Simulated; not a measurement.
Run report: Be$_{4}$Si$_{2}$H$_{2}$O$_{9}$, field-gradient calculation (part 2 of 2)

The same run, continued: Be$_{4}$Si$_{2}$H$_{2}$O$_{9}$ (34 atoms in the cell); DFT, PBE, plane waves, PAW, no spin polarisation; cutoff 420 eV, 3×3×5 k-mesh, Fermi–Dirac smearing of 0.02 eV. The structure derives from an entry of the Crystallography Open Database.

**What the program printed, continued**
```
  atom  34  O  V_zz =   +11.426168   η = 0.6039   by run symmetry: allowed   C_q = -7.0673 MHz
            electrostatic potential = -619.839782 V   contact ρ = 2153.607557 e/Å³
--- Band table (eV; the first three rows and the last of 12) ---
  k-point 0: bands = ["-15.7656", "-15.2910", "-15.0560", "-14.9930", "-14.6104", "-14.5450", "-14.3653", "-14.0913", "-14.0007", "-13.8111", "-13.6988", "-13.6911", "-13.5949", "-13.5635", "-13.5130", "-13.5017", "-13.4244", "-13.4041", "-3.9483", "-3.8687", "-3.0913", "-2.5446", "-2.1930", "-2.1652", "-2.0941", "-2.0810", "-1.9812", "-1.7148", "-1.6796", "-1.6542", "-1.5602", "-1.5230", "-1.2991", "-1.0597", "-0.9132", "-0.7352", "-0.6145", "-0.3831", "-0.2024", "-0.0827", "0.1271", "0.2930", "0.3107", "0.6055", "0.6444", "0.7146", "0.8351", "1.0220", "1.0471", "1.0568", "1.1946", "1.2950", "1.4373", "1.6323", "1.7041", "1.7277", "1.9634", "2.1654", "2.4995", "2.5021", "2.5863", "2.6026", "2.7751", "2.7835", "2.8172", "2.8492", "2.9332", "2.9678", "2.9816", "2.9892", "3.1234", "3.2267", "9.2975"]
  k-point 1: bands = ["-15.6665", "-15.2490", "-14.9558", "-14.8963", "-14.6040", "-14.5558", "-14.3311", "-14.1359", "-13.9854", "-13.8100", "-13.7227", "-13.7141", "-13.6974", "-13.6438", "-13.6205", "-13.5272", "-13.4862", "-13.4842", "-3.9839", "-3.9127", "-2.7639", "-2.7293", "-2.1749", "-2.1495", "-1.9508", "-1.9026", "-1.8905", "-1.8039", "-1.7395", "-1.6512", "-1.4897", "-1.3653", "-1.2760", "-0.9778", "-0.8673", "-0.8239", "-0.6762", "-0.3503", "-0.0232", "-0.0029", "0.2123", "0.2168", "0.2242", "0.5789", "0.6141", "0.7150", "0.7154", "1.0344", "1.0941", "1.1439", "1.2310", "1.2685", "1.4687", "1.4867", "1.5699", "1.7989", "1.8798", "2.0943", "2.4606", "2.4953", "2.5530", "2.5820", "2.7111", "2.7467", "2.7879", "2.8593", "2.9294", "2.9388", "2.9516", "2.9841", "3.1428", "3.1894", "9.8059"]
  k-point 2: bands = ["-15.4214", "-15.2278", "-14.7146", "-14.6767", "-14.6105", "-14.6061", "-14.2630", "-14.2130", "-14.0106", "-13.9794", "-13.9222", "-13.8066", "-13.7665", "-13.7091", "-13.6347", "-13.6141", "-13.6040", "-13.5656", "-4.0336", "-4.0024", "-2.7290", "-2.5123", "-2.1344", "-2.1149", "-1.9140", "-1.9104", "-1.8722", "-1.8382", "-1.4962", "-1.3761", "-1.3568", "-1.2850", "-1.1189", "-0.9713", "-0.8157", "-0.6035", "-0.2664", "-0.2398", "-0.1591", "-0.1480", "0.3230", "0.3877", "0.4042", "0.4568", "0.4802", "0.5946", "0.6285", "0.6868", "0.8521", "0.9390", "1.1028", "1.2985", "1.3298", "1.4638", "1.7409", "1.7529", "1.9458", "2.0133", "2.4165", "2.4306", "2.4764", "2.4837", "2.6969", "2.7331", "2.8217", "2.8254", "2.8284", "2.8284", "2.9291", "2.9558", "3.2358", "3.2732", "10.9495"]
  k-point 11: bands = ["-15.3693", "-15.2676", "-14.8305", "-14.6342", "-14.6238", "-14.5634", "-14.2564", "-14.2164", "-13.9976", "-13.9364", "-13.8308", "-13.8240", "-13.7616", "-13.7525", "-13.6993", "-13.6264", "-13.5992", "-13.5556", "-4.0508", "-3.9296", "-2.8679", "-2.7658", "-2.0879", "-2.0534", "-1.9721", "-1.8489", "-1.8388", "-1.7867", "-1.4069", "-1.3931", "-1.3141", "-1.2398", "-1.1039", "-0.8841", "-0.6555", "-0.6506", "-0.2822", "-0.2450", "-0.0598", "-0.0460", "0.1731", "0.2806", "0.4035", "0.4299", "0.5450", "0.5514", "0.5873", "0.6486", "0.7605", "1.0154", "1.1563", "1.3095", "1.3389", "1.4399", "1.6124", "1.7238", "1.9037", "2.0052", "2.3800", "2.4323", "2.4500", "2.4903", "2.7232", "2.7415", "2.7577", "2.8443", "2.8703", "2.8920", "2.9709", "3.0191", "3.1501", "3.2669", "11.1537"]
--- Löwdin populations: 34 sites ---
  site symbol       q [e]
     0     Be      0.4034
     1     Be      0.4034
     2     Be      0.4034
     3     Be      0.4034
     4     Be      0.4054
     5     Be      0.4054
     6     Be      0.4054
     7     Be      0.4054
     8     Si      2.3116
     9     Si      2.3116
    10     Si      2.3116
    11     Si      2.3116
    12      H      0.6266
    13      H      0.6266
    14      H      0.6084
    15      H      0.6084
    16      O      7.0589
    17      O      7.0589
    18      O      7.0589
    19      O      7.0589
    20      O      7.0649
    21      O      7.0649
    22      O      7.0649
    23      O      7.0649
    24      O      7.0735
    25      O      7.0735
    26      O      7.0735
    27      O      7.0735
    28      O      6.7916
    29      O      6.7916
    30      O      7.0167
    31      O      7.0167
    32      O      7.0278
    33      O      7.0278
  spilling = 0.017962 (of n_electrons = 144.000000)
```

**File populations.tsv**
```
# site	symbol	l	j	q
# orbitals = lowdin
# n_electrons = 144.000000
# spilling = 0.017962
0	Be	0_2S	-	0.403414
1	Be	0_2S	-	0.403414
2	Be	0_2S	-	0.403414
3	Be	0_2S	-	0.403414
4	Be	0_2S	-	0.405406
5	Be	0_2S	-	0.405406
6	Be	0_2S	-	0.405406
7	Be	0_2S	-	0.405406
8	Si	0_3S	-	0.713057
8	Si	1_3P	-	1.598539
9	Si	0_3S	-	0.713057
9	Si	1_3P	-	1.598539
10	Si	0_3S	-	0.713057
10	Si	1_3P	-	1.598539
11	Si	0_3S	-	0.713057
11	Si	1_3P	-	1.598539
12	H	0_1S	-	0.626589
13	H	0_1S	-	0.626589
14	H	0_1S	-	0.608436
15	H	0_1S	-	0.608436
16	O	0_2S	-	1.701942
16	O	1_2P	-	5.356994
17	O	0_2S	-	1.701942
17	O	1_2P	-	5.356994
18	O	0_2S	-	1.701942
18	O	1_2P	-	5.356994
19	O	0_2S	-	1.701942
19	O	1_2P	-	5.356994
20	O	0_2S	-	1.701659
20	O	1_2P	-	5.363290
21	O	0_2S	-	1.701659
21	O	1_2P	-	5.363290
22	O	0_2S	-	1.701659
22	O	1_2P	-	5.363290
23	O	0_2S	-	1.701659
23	O	1_2P	-	5.363290
24	O	0_2S	-	1.705307
24	O	1_2P	-	5.368234
25	O	0_2S	-	1.705307
25	O	1_2P	-	5.368234
26	O	0_2S	-	1.705307
26	O	1_2P	-	5.368234
27	O	0_2S	-	1.705307
27	O	1_2P	-	5.368234
28	O	0_2S	-	1.607482
28	O	1_2P	-	5.184068
29	O	0_2S	-	1.607482
29	O	1_2P	-	5.184068
30	O	0_2S	-	1.716769
30	O	1_2P	-	5.299913
31	O	0_2S	-	1.716769
31	O	1_2P	-	5.299913
32	O	0_2S	-	1.693227
32	O	1_2P	-	5.334594
33	O	0_2S	-	1.693227
33	O	1_2P	-	5.334594
```

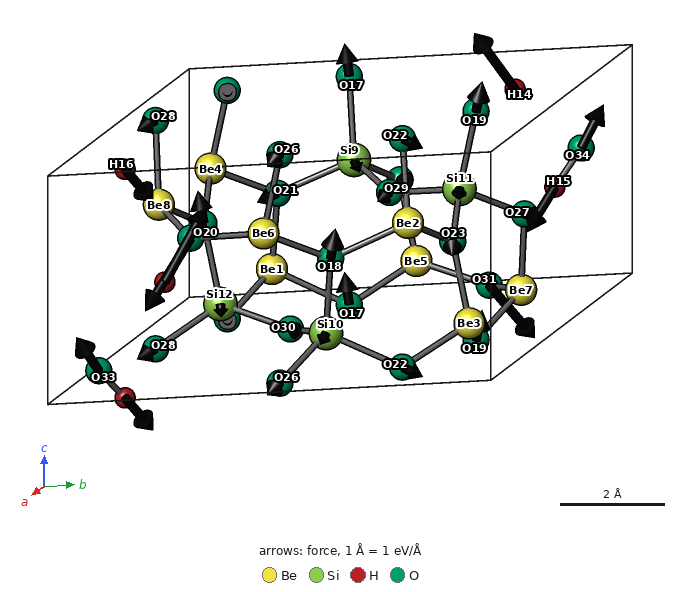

**Figure 1.** Forces on the atoms as black arrows (ball-and-stick view of the cell of the calculation, seen slightly off an axis; atoms are numbered from 1 in the order of the input); the smallest are left out. The largest act on O31, O32 (1.74 eV/Å); H13, H14 (1.70 eV/Å); H15, H16 (1.08 eV/Å); O33, O34 (0.97 eV/Å), among others. The geometry is not a stationary point of this energy.

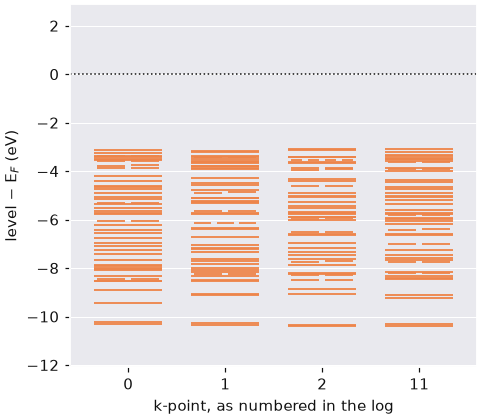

**Figure 2.** Kohn–Sham levels near the Fermi level (dotted) at the few k-points that the log prints; levels within 0.02 eV of each other stand side by side. Among these points the highest filled and lowest empty levels are 6.02 eV apart; the gap on the full mesh, 5.93 eV, has an edge at a point that isn't printed.

The run was set up as follows.

**Input file**
```yaml
crystal:
  lattice:
    - [4.35675, -7.634, 0.0]
    - [4.35675, 7.634, 0.0]
    - [0.0, 0.0, 4.5683]
  atoms:
    - { symbol: Be, position: [0.12011, 0.22509, 0.1562] }
    - { symbol: Be, position: [0.87989, 0.77491, 0.6562] }
    - { symbol: Be, position: [0.77491, 0.87989, 0.1562] }
    - { symbol: Be, position: [0.22509, 0.12011, 0.6562] }
    - { symbol: Be, position: [0.10617, 0.54663, 0.1509] }
    - { symbol: Be, position: [0.89383, 0.45337, 0.6509] }
    - { symbol: Be, position: [0.45337, 0.89383, 0.1509] }
    - { symbol: Be, position: [0.54663, 0.10617, 0.6509] }
    - { symbol: Si, position: [0.211, 0.4392, 0.654] }
    - { symbol: Si, position: [0.789, 0.5608, 0.154] }
    - { symbol: Si, position: [0.5608, 0.789, 0.654] }
    - { symbol: Si, position: [0.4392, 0.211, 0.154] }
    - { symbol: H, position: [0.7994, 0.2006, 0.4203] }
    - { symbol: H, position: [0.2006, 0.7994, 0.9203] }
    - { symbol: H, position: [0.1325, 0.8675, 0.453] }
    - { symbol: H, position: [0.8675, 0.1325, 0.953] }
    - { symbol: O, position: [0.1656, 0.4142, 0.0] }
    - { symbol: O, position: [0.8344, 0.5858, 0.5] }
    - { symbol: O, position: [0.5858, 0.8344, 0.0] }
    - { symbol: O, position: [0.4142, 0.1656, 0.5] }
    - { symbol: O, position: [0.1665, 0.2525, 0.5065] }
    - { symbol: O, position: [0.8335, 0.7475, 0.0065] }
    - { symbol: O, position: [0.7475, 0.8335, 0.5065] }
    - { symbol: O, position: [0.2525, 0.1665, 0.0065] }
    - { symbol: O, position: [0.0847, 0.5029, 0.5012] }
    - { symbol: O, position: [0.9153, 0.4971, 0.0012] }
    - { symbol: O, position: [0.4971, 0.9153, 0.5012] }
    - { symbol: O, position: [0.5029, 0.0847, 0.0012] }
    - { symbol: O, position: [0.4153, 0.5847, 0.5916] }
    - { symbol: O, position: [0.5847, 0.4153, 0.0916] }
    - { symbol: O, position: [0.2447, 0.7553, 0.0877] }
    - { symbol: O, position: [0.7553, 0.2447, 0.5877] }
    - { symbol: O, position: [0.9124, 0.0876, 0.0978] }
    - { symbol: O, position: [0.0876, 0.9124, 0.5978] }
kpoints:
  mp_grid: { grid: [3, 3, 5] }
scf:
  occupations: { method: fermi_dirac, width: 0.02 }
  n_extra_bands: 1
hamiltonian:
  xc: pbe
  pseudopotentials: { kind: paw }
output:
  forces: true
  stress: true
  populations: true
  efg:
    quadrupole_moments_barn: { Be: 0.05288, H: 0.00285783, O: -0.02558 }
    contact_densities: true
```

Run as:
```bash
dft run input.yaml --threads 1 --pin off --max-ram 3072MiB --backend cpu --events-out ev --progress --plain --runs-dir out
```

**Results in brief**

| quantity | value |
| --- | --- |
| outcome | converged |
| space group (tolerance 0.01 Å) | Cmc2₁ (36) |
| electrons treated | 144 |
| free energy | −13601.8301 eV |
| Fermi energy | 6.359 eV |
| gap on the k-point mesh | 5.93 eV |
| pressure | 4.49 GPa |
| field gradient V_zz (10²¹ V/m²) | Be −0.20, Be −0.20, Be −0.20, Be −0.20, Be −0.16, Be −0.16, Be −0.16, Be −0.16 (the first 8 of 34 sites) |
| largest force (length of the vector) | 1.738 eV/Å |
| hardware | 1 thread of an x86-64 CPU, shared host |
| wall time | 24 s |
| peak memory | 0.68 GiB |

**Notes**

Settings noted for this run: scf.n_extra_bands = 1.
